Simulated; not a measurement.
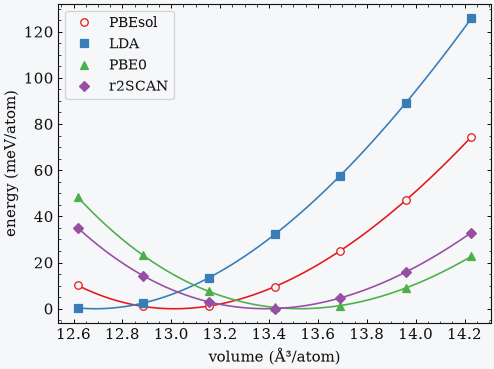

The figure shows the energy against volume, with one curve for each functional, for NiPt (space group R-3m).

Method: plane-wave DFT, collinear spins; energies at scaled volumes of the given cell, shape and fractions fixed, counted from the fit's minimum, third-order Birch-Murnaghan fit. All runs: collinear spin.

| setting | value |
| --- | --- |
| occupations | Fermi–Dirac |
| smearing width | 0.05 eV |
| potentials | built-in PAW |

Settings that differ: PBEsol: density cutoff 1680 eV, wave cutoff 420 eV, k mesh 11×11×11; LDA: density cutoff 1680 eV, wave cutoff 420 eV, k mesh 11×11×11; PBE0: density cutoff 1680 eV, wave cutoff 420 eV, k mesh 6×6×6; r2SCAN: density cutoff 2000 eV, wave cutoff 500 eV, k mesh 11×11×11.

Question: Order the curves by fitted equilibrium volume, smallest first.

Answer: LDA 12.690, PBEsol 13.013, r2SCAN 13.387, PBE0 13.527 Å³/atom.

Question: Order the curves by fitted bulk modulus, smallest first.

Answer: PBE0 220.8, r2SCAN 225.6, PBEsol 252.8, LDA 273.1 GPa.

Keep in mind: coarse k mesh (PBE0); spin-orbit coupling left out, heavy elements; state may lie high (PBE0, r2SCAN); the atomic fractions, and in a volume scan the shape, are frozen while scaling, which makes layered, chain and framework solids too stiff.

Cost: 32 timed runs behind this (inputs of 2 atoms) took 9.9 s to 16 min of wall time each (median 34 s), on 1 to 2 threads of Intel Xeon at 2.3 GHz or Intel Xeon at 2.7 GHz. For example: LDA single point (7 runs), 12 to 19 s each on one thread; PBE0 equation of state, 16 min on 2 threads. The times give a sense of scale, and aren't a controlled comparison. The hosts were shared, and the program was a development build.
